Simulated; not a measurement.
BiClO: geometry relaxation

The run: geometry relaxation of BiClO (6 atoms in the cell). Method and program: DFT r2SCAN, scalar-relativistic, plane waves, PAW, no spin polarisation.

The structure was made by swapping elements on the sites of another compound; it need not be a known phase. It belongs to a series of runs on one base structure; here: Br -> Cl on all its sites, cell and atoms relaxed.

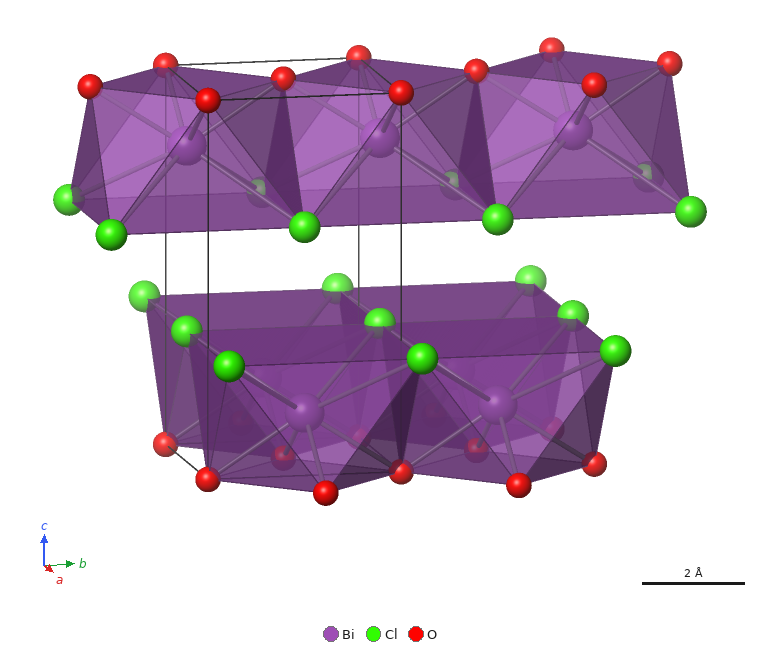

The starting structure (polyhedral view of the cell of the calculation, repeated 1 × 2 × 1, seen slightly off an axis; polyhedra are completed across the faces of the cell). An atom can appear more than once, as a periodic image.

### Input file
```yaml
crystal:
  lattice:
    - [3.892703824, 0.0, 0.0]
    - [0.0, 3.892703824, 0.0]
    - [0.0, 0.0, 7.5854968086]
  atoms:
    - { symbol: Bi, position: [0.0, 0.5, 0.1656555866] }
    - { symbol: Bi, position: [0.5, 0.0, 0.8343444134] }
    - { symbol: Cl, position: [0.0, 0.5, 0.6555630867] }
    - { symbol: Cl, position: [0.5, 0.0, 0.3444369133] }
    - { symbol: O, position: [0.0, 0.0, 0.0] }
    - { symbol: O, position: [0.5, 0.5, 0.0] }
basis:
  ecutwfc: 500
kpoints:
  mp_grid: { grid: [6, 6, 4] }
hamiltonian:
  xc: r2scan
scf:
  occupations: { method: gaussian, width: 0.02 }
output:
  forces: true
  stress: true
  eigenvalues: true
  write_density: true
  write_potential: true
  elf: true
  volumetric_format: npy
relax:
  adjacent_minimum: "off"
  f_tol: 0.01
  max_steps: 60
  cell: { stress_tol: 0.1 }
```

Run on 1 thread of Arm Neoverse V2, 24 GiB of memory available, shared host.

Command:
```bash
dft run input.yaml --threads 1 --pin off --max-ram 2560MiB --backend cpu --events-out ev --progress --plain --runs-dir out
```

### Log
```
Engine: dft, aarch64-unknown-linux-gnu
Pseudopotentials: kind: paw
Pseudopotential: Bi, paw, valence charge 15, recommended cutoff 500 eV (meta_gga), Bi.paw
Pseudopotential: Cl, paw, valence charge 7, recommended cutoff 500 eV (meta_gga), Cl.paw
Pseudopotential: O, paw, valence charge 6, recommended cutoff 500 eV (meta_gga), O.paw
Functional definition: r2SCAN
  parameter k0 = 0.174
  parameter k1 = 0.065
  parameter a1 = 4.9479
  exchange = r2scan_x(k0 = k0, k1 = k1, a1 = a1)
  correlation = r2scan_c
Crystal: 6 atoms, lattice volume = 114.944 Å³
Basis set: ecut = 500 eV, 2907 PW (Γ), exchange–correlation on 120×120×240 points (64 copies of the dense FFT grid, shifted against one another)
Bands: 34, of which v1, the nominal top of the filled ones, is band 28 counted from 1 (27 counted from 0)
Symmetry: 16 space group operations
Space group: P4/nmm (ITA 129), of the structure as read, at distance tolerance 4.9e-5 Å
k-points: 30 of 144
Non-local potential: Bi, projectors of the file, l = 0: 2, l = 1: 2, l = 2: 2, l = 3: 2
Non-local potential: Cl, projectors of the file, l = 0: 2, l = 1: 2, l = 2: 2
Non-local potential: O, projectors of the file, l = 0: 2, l = 1: 2, l = 2: 1
PAW form: soft (Blöchl's): semilocal exchange-correlation on the pseudo side does not see the compensation charge
PAW frozen core: Bi, regenerated for the run's functional (the file was generated under x = pbe(κ = 0.804, μ = 0.2195149727645171), c = pbe(β = 0.06672455060314922))
PAW frozen core: Cl, regenerated for the run's functional (the file was generated under x = pbe(κ = 0.804, μ = 0.2195149727645171), c = pbe(β = 0.06672455060314922))
PAW frozen core: O, regenerated for the run's functional (the file was generated under x = pbe(κ = 0.804, μ = 0.2195149727645171), c = pbe(β = 0.06672455060314922))
PAW one-centre angular grid: Bi, 590 points (default); XC on 160 Gauss nodes
PAW one-centre angular grid: Cl, 302 points (default); XC on 160 Gauss nodes
PAW one-centre angular grid: O, 302 points (default); XC on 160 Gauss nodes
Initial density: superposition of atomic densities (neutral atoms: chi_scale 0, normalization atom), corrected by the library's trained network
Initial wavefunctions: pseudopotential atomic-orbital guess
Functional: x = r2scan, c = r2scan; τ floored in thin density (d = 2e-4 eV/Å³)
SCF iter   1: F=—  HF=-28129.528810 eV  |F-HF|=—  |Δ(HF+E_count)|=         —  Δρ=7.17e-3  dr2=5.74e-2  dr2_τ=1.26e-1  ethr=1.77e-3  ⟨swp⟩=6.8  Hψ=4376  notcnv=0
preconditioner: auto → Resta (q_TF=auto, 2.420 Å⁻¹)  ε∞=3.2  [insulator: Δε(μ)=3.071 eV  Ē_g=17.594 eV  σ=0.020 eV  W_gap=1.00  n_scr=28 (ndim 8)  ℏωp=25.9 eV  f_vac=0.017  D(μ)=0.00/eV (n_scr^D=0)  ε∞_Penn≈3.2]
SCF iter   2: F=—  HF=-28129.602713 eV  |F-HF|=—  |Δ(HF+E_count)|=   7.39e-2  Δρ=4.06e-3  dr2=1.08e-2  dr2_τ=1.74e-3  ethr=1.02e-4  ⟨swp⟩=2.0  Hψ=1924  notcnv=0  defer=56
SCF iter   3: F=—  HF=-28129.603042 eV  |F-HF|=—  |Δ(HF+E_count)|=   3.29e-4  Δρ=1.63e-3  dr2=2.63e-3  dr2_τ=1.91e-4  ethr=1.93e-5  ⟨swp⟩=2.6  Hψ=1508  notcnv=0  defer=56
SCF iter   4: F=—  HF=-28129.603004 eV  |F-HF|=—  |Δ(HF+E_count)|=   3.77e-5  Δρ=3.57e-4  dr2=1.55e-4  dr2_τ=1.16e-5  ethr=4.70e-6  ⟨swp⟩=2.0  Hψ=1535  notcnv=0  defer=56
SCF iter   5: F=—  HF=-28129.602999 eV  |F-HF|=—  |Δ(HF+E_count)|=   5.34e-6  Δρ=8.11e-5  dr2=6.85e-6  dr2_τ=5.09e-7  ethr=2.77e-7  ⟨swp⟩=2.0  Hψ=1325  notcnv=0  defer=56
SCF iter   6: F=—  HF=-28129.602995 eV  |F-HF|=—  |Δ(HF+E_count)|=   4.18e-6  Δρ=1.57e-5  dr2=2.74e-7  dr2_τ=2.10e-8  ethr=1.22e-8  ⟨swp⟩=2.0  Hψ=1504  notcnv=0  defer=56
SCF iter   7: F=-28129.602995 eV  HF=-28129.602995 eV  |F-HF|=4.37e-9  |Δ(HF+E_count)|=   1.69e-7  Δρ=4.16e-6  dr2=1.88e-8  dr2_τ=2.54e-9  ethr=1.79e-10  ⟨swp⟩=14.5  Hψ=8376  notcnv=0
SCF 1 converged in 7 iterations: F = -28129.602995 eV  dr2 = 1.88e-8
  greatest PAW one-centre occupation: 0.990 electrons in one spin orbital (limit 2), on the Bi atom at site 1 (counted from 0), in its partial waves of l = 2
relax step   1: F+E_penalty+E_count = -28129.60299476 eV  Δ(F+E_penalty+E_count) = +0.000e0 eV  max|allowed force component| = 2.615e-3 eV/Å  Δτ_max = 0.0000 Å  P = +0.025 GPa  Ω = 114.944 Å³  (7 SCF iters, dr2 threshold 1.00e-7 eV, accepted)
Initial density: handed on by an earlier stage of this run
Initial wavefunctions: pseudopotential atomic-orbital guess (no wavefunctions were taken with the density)
iter 1 solved again at ethr=1.23e-7 eV; its pass at ethr=3.10e-3 eV (dr2=6.90e-5 eV) is discarded
SCF iter   1: F=—  HF=-28129.602985 eV  |F-HF|=—  |Δ(HF+E_count)|=         —  Δρ=4.32e-6  dr2=2.01e-8  dr2_τ=2.59e-9  ethr=1.23e-7  ⟨swp⟩=3.7  Hψ=7587  notcnv=0
eigensolver tolerance schedule: the retry pair's looser diagonalisation over-reported the residual by 3431.52 of it (diagonalisation noise at 0.16 of the residual, at the tolerance the schedule requests for it); recorded, not acted on — ethr = c·dr2/N_el stays at c = 1.0e-1
preconditioner: auto → Resta (q_TF=auto, 2.420 Å⁻¹)  ε∞=3.2  [insulator: Δε(μ)=3.059 eV  Ē_g=17.597 eV  σ=0.020 eV  W_gap=1.00  n_scr=28 (ndim 8)  ℏωp=25.9 eV  f_vac=0.019  D(μ)=0.00/eV (n_scr^D=0)  ε∞_Penn≈3.2]
SCF iter   2: F=—  HF=-28129.602995 eV  |F-HF|=—  |Δ(HF+E_count)|=   1.02e-5  Δρ=1.75e-6  dr2=4.65e-9  dr2_τ=4.85e-10  ethr=3.59e-11  ⟨swp⟩=3.1  Hψ=2362  notcnv=0
SCF iter   3: F=—  HF=-28129.602995 eV  |F-HF|=—  |Δ(HF+E_count)|=   1.57e-9  Δρ=1.15e-6  dr2=1.75e-9  dr2_τ=1.16e-10  ethr=8.31e-12  ⟨swp⟩=2.4  Hψ=1423  notcnv=0
SCF iter   4: F=—  HF=-28129.602995 eV  |F-HF|=—  |Δ(HF+E_count)|=  9.60e-10  Δρ=3.59e-7  dr2=2.46e-10  dr2_τ=2.30e-11  ethr=3.12e-12  ⟨swp⟩=2.1  Hψ=1455  notcnv=0
SCF iter   5: F=-28129.602995 eV  HF=-28129.602995 eV  |F-HF|=3.64e-12  |Δ(HF+E_count)|=  7.28e-11  Δρ=5.80e-8  dr2=2.99e-12  dr2_τ=4.02e-13  ethr=1.00e-12  ⟨swp⟩=6.1  Hψ=5226  notcnv=0
SCF 2 converged in 5 iterations: F = -28129.602995 eV  dr2 = 2.99e-12
relax step   2: F+E_penalty+E_count = -28129.60299477 eV  Δ(F+E_penalty+E_count) = -7.229e-9 eV  max|allowed force component| = 2.608e-3 eV/Å  Δτ_max = 0.0000 Å  P = +0.025 GPa  Ω = 114.944 Å³  stress off target by 3.96e-2 GPa  SCF on the basis re-selected at this cell (its energy is not comparable with the rows above)  (5 SCF iters)
```

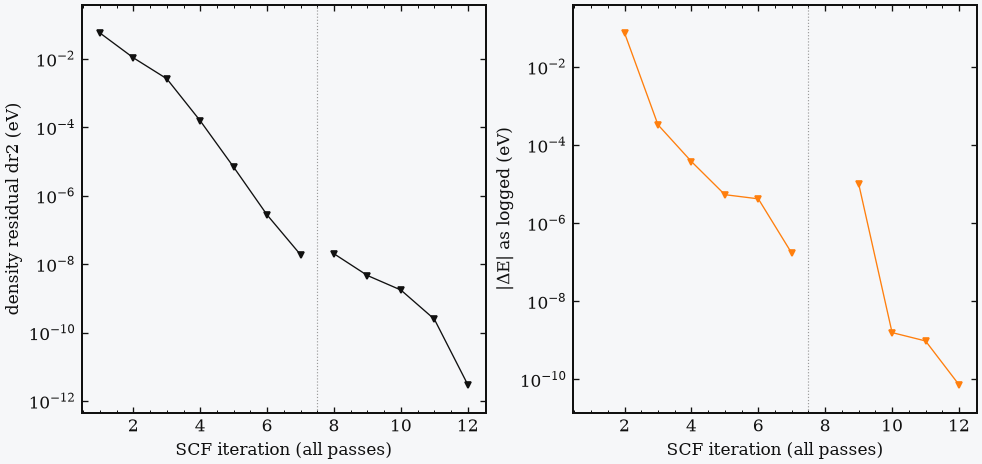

Convergence of the self-consistent field: density residual dr2 and size of the energy change against the SCF iteration. The dotted lines part the SCF passes of the relaxation: geometry steps, rejected trials and re-solves on a re-selected basis. The passes take 7 and 5 iterations.

```
basis re-selected at this cell: Δ(F+E_penalty+E_count) = -7.229e-9 eV, ΔP = -0.000 GPa vs the last step (what re-selecting the basis moved, of the pressure what is left beyond the Pulay correction that the steps carried, after the strain that the cell walked since its last selection, with what the two solves' SCF thresholds leave and, on support functions, any second-order correction that the steps lacked; it is no measure of the basis error at this ecutwfc). This SCF's stress stands 3.96e-2 GPa from its target on what of the cell is left free (relax.cell.stress_tol is 1.00e-1 GPa) and its largest allowed force component is 2.61e-3 eV/Å (relax.f_tol is 1.00e-2 eV/Å): within both
SCF converged after 5 iterations
Free energy (F): -28129.602995 eV
Harris-Foulkes:  -28129.602995 eV  (|F-HF|=3.64e-12)
Internal energy: -28129.602995 eV  (E = F + TS)
E sigma→0 (E₀):  -28129.602995 eV
Fermi energy:    8.585291 eV
--- Per-component energies (eV) ---
  E_band       = -264.853534
  E_kinetic    = 1274.235919
  E_local      = -5021.954397  (includes V_loc(G=0)·N_el)
  E_nonlocal   = 1283.519741
  E_hartree    = 1801.485552
  E_xc         = -639.701297
  E_vxc        = -795.859150  (∫ρ·V_xc dr)
  E_paw        = -23029.665842  (= ΣΔE_a)
  E_vpaw       = -656.024389  (= ΣTr[D̂ρ^β])
  E_aug_tail   = 0.001296  (compensation charges beyond the density's cutoff)
  E_vtau       = 48.256301  (kinetic-family band-sum trace: ∫τ·v_τ [+ j·A + Jᵃ·Aᵃ] dr)
  E_ewald      = -3798.938368
  E_core_change = 1.414399  (= ΣΔE_core)
  E_smearing   = -0.000000  (= −TS)
  E_closure    = -0.000000  (closes the sum)
  Σ components = -28129.602995   (vs F -28129.602995, Δ=0.00e0)
--- Forces (eV/Å), atoms counted from 1 ---
  atom   1  Bi     0.00000000     0.00000000    -0.00202931
  atom   2  Bi    -0.00000000     0.00000000     0.00202931
  atom   3  Cl    -0.00000000     0.00000000    -0.00260797
  atom   4  Cl     0.00000000     0.00000000     0.00260797
  atom   5  O      0.00000000     0.00000000    -0.00000000
  atom   6  O     -0.00000000     0.00000000     0.00000000
  max |Σ_I F_I| component: 8.33e-17 eV/Å
--- Stress (GPa, compression-positive) ---
        0.039628       0.000000      -0.000000
        0.000000       0.039628      -0.000000
       -0.000000      -0.000000      -0.005743
  P = ⅓ Tr σ = 0.0245 GPa (0.245 kbar)
--- Band table (eV; the first three rows and the last of 30) ---
  k-point 0: bands = ["-15.6572", "-15.4143", "-15.4111", "-15.4111", "-15.4021", "-15.3703", "-15.3586", "-15.3408", "-15.3408", "-15.3323", "-12.3405", "-9.8331", "-7.0988", "-6.8878", "-2.2711", "0.2199", "2.4932", "2.4932", "5.2521", "5.3250", "5.4882", "5.4882", "5.7267", "5.7267", "5.9590", "5.9590", "6.2537", "6.2769", "10.5124", "11.1537", "12.9436", "12.9436", "14.8347", "14.8347"]
  k-point 1: bands = ["-15.6572", "-15.4143", "-15.4110", "-15.4110", "-15.4020", "-15.3703", "-15.3586", "-15.3409", "-15.3409", "-15.3323", "-12.3395", "-9.8331", "-7.2027", "-6.7796", "-2.2384", "0.1416", "2.5030", "2.5030", "5.1320", "5.3246", "5.3405", "5.3405", "5.7320", "5.7320", "6.1069", "6.1069", "6.4172", "6.4834", "10.3086", "10.8537", "12.9344", "12.9344", "14.7946", "14.7946"]
  k-point 2: bands = ["-15.6572", "-15.4143", "-15.4109", "-15.4109", "-15.4020", "-15.3704", "-15.3586", "-15.3410", "-15.3410", "-15.3323", "-12.3384", "-9.8331", "-7.2690", "-6.7090", "-2.2038", "0.0626", "2.5130", "2.5130", "5.0394", "5.2364", "5.2364", "5.3242", "5.7334", "5.7334", "6.2149", "6.2149", "6.5908", "6.6738", "10.1148", "10.5466", "12.9250", "12.9250", "14.7549", "14.7549"]
  k-point 29: bands = ["-15.6333", "-15.6333", "-15.3947", "-15.3947", "-15.3450", "-15.3450", "-15.3392", "-15.3392", "-15.3375", "-15.3375", "-10.6301", "-10.6301", "-6.5219", "-6.5219", "-2.7764", "-2.7764", "2.5225", "2.5225", "4.2426", "4.2426", "4.7470", "4.7470", "5.3411", "5.3411", "5.7823", "5.7823", "6.3329", "6.3329", "12.0136", "12.0136", "13.5705", "13.5705", "14.1564", "14.1564"]
--- Relaxed structure (1 steps of the walk, 1 accepted, 1 SCFs on fresh bases) ---
  F+E_penalty+E_count = -28129.60299477 eV   max|allowed force component| = 2.608e-3 eV/Å   (the final SCF, on the basis selected at the relaxed cell)
  cell:  # Å, volume = 114.9441 Å³
    - [3.892703824, 0.0, 0.0]
    - [0.0, 3.892703824, 0.0]
    - [0.0, 0.0, 7.5854968086]
  atoms:
    - { symbol: Bi, position: [0.0, 0.5, 0.16565558660000002] }
    - { symbol: Bi, position: [0.5, 0.0, 0.8343444134000001] }
    - { symbol: Cl, position: [0.0, 0.5, 0.6555630867000001] }
    - { symbol: Cl, position: [0.5, 0.0, 0.34443691330000004] }
    - { symbol: O, position: [0.0, 0.0, 0.0] }
    - { symbol: O, position: [0.5, 0.5, 0.0] }
```

### Trajectory as extended XYZ (Å, eV, eV/Å), 2 frames, from step=1 to step=2
```
6
Lattice="3.8927 0.0000 0.0000 0.0000 3.8927 0.0000 0.0000 0.0000 7.5855" Properties=species:S:1:pos:R:3:forces:R:3 step=1 energy=-28129.60300 pressure_GPa=0.02
Bi    0.0000    1.9464    1.2566    0.0000   0.0000  -0.0021
Bi    1.9464    0.0000    6.3289    0.0000   0.0000   0.0021
Cl    0.0000    1.9464    4.9728    0.0000   0.0000  -0.0026
Cl    1.9464    0.0000    2.6127    0.0000   0.0000   0.0026
O     0.0000    0.0000    0.0000    0.0000   0.0000   0.0000
O     1.9464    1.9464    0.0000    0.0000   0.0000   0.0000
6
Lattice="3.8927 0.0000 0.0000 0.0000 3.8927 0.0000 0.0000 0.0000 7.5855" Properties=species:S:1:pos:R:3:forces:R:3 step=2 energy=-28129.60300 pressure_GPa=0.02
Bi    0.0000    1.9464    1.2566    0.0000   0.0000  -0.0020
Bi    1.9464    0.0000    6.3289    0.0000   0.0000   0.0020
Cl    0.0000    1.9464    4.9728    0.0000   0.0000  -0.0026
Cl    1.9464    0.0000    2.6127    0.0000   0.0000   0.0026
O     0.0000    0.0000    0.0000    0.0000   0.0000   0.0000
O     1.9464    1.9464    0.0000    0.0000   0.0000   0.0000
```

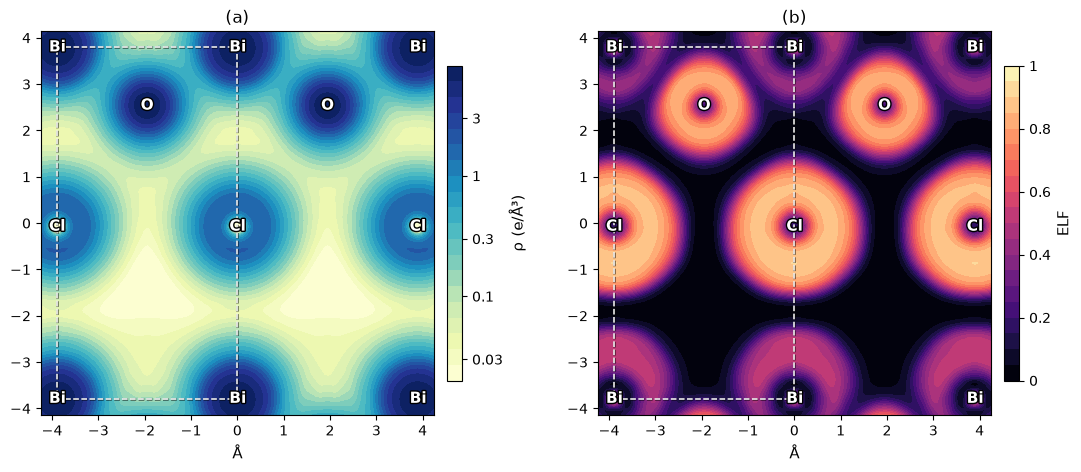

(a) valence charge density (pseudo); (b) electron localisation function on the (100) plane of the conventional cell. Bi–O (2.32 Å): ρ at the midpoint is about 0.48 e/Å³; the ELF peaks at about 0.85 in the valence shell of O, 0.6 Å from its nucleus, and drops to about 0.20 between the two atoms. Away from the nuclei the density in this plane falls to 0.01 e/Å³ at its lowest. The strong features right at Bi lie inside the PAW spheres (semicore, d or f shells) and say nothing about bonding. In a PAW calculation such maps are meaningful between the atoms, not at the nuclei.

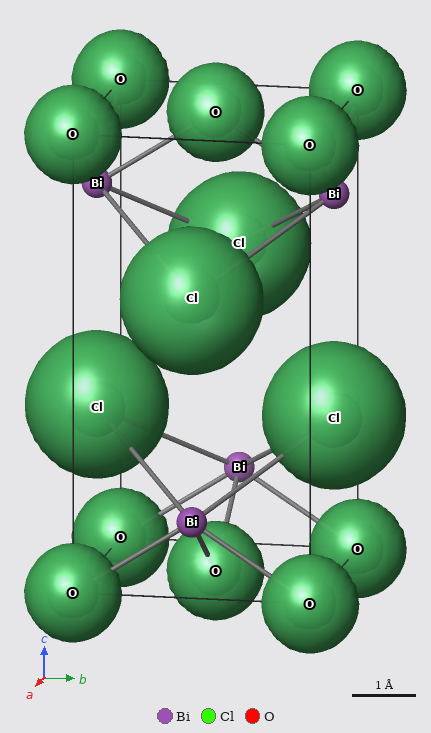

Isosurface of the ELF at 0.75 (green), seen slightly off an axis. Only the valence region is drawn (cores and ρ < 0.01 e/Å³ removed). Sticks mark near contacts. The outline is the cell set on symmetry axes. Values along some short contacts: Bi–O (2.32 Å): the ELF peaks at about 0.85 in the valence shell of O, 0.6 Å from its nucleus, and drops to about 0.20 between the two atoms. Bi–Cl (3.07 Å): the ELF peaks at about 0.85 in the valence shell of Cl, 0.8 Å from its nucleus, and drops to about 0.15 between the two atoms, as expected for ionic bonding with no shared pair.

### Key numbers

- outcome: converged
- space group (tolerance 0.01 Å): P4/nmm (129)
- electrons treated: 56
- free energy: −28129.6030 eV
- Fermi energy: 8.585 eV
- gap on the k-point mesh: 3.06 eV
- pressure: 0.02 GPa
- final volume: 114.94 Å³
- largest force (length of the vector) at the end: 0.003 eV/Å
- final cell: a = 3.893 Å, b = 3.893 Å, c = 7.585 Å, α = 90.00°, β = 90.00°, γ = 90.00°
- wall time: 31 s
- peak memory: 0.66 GiB

Spin–orbit coupling is left out, which matters for Bi.
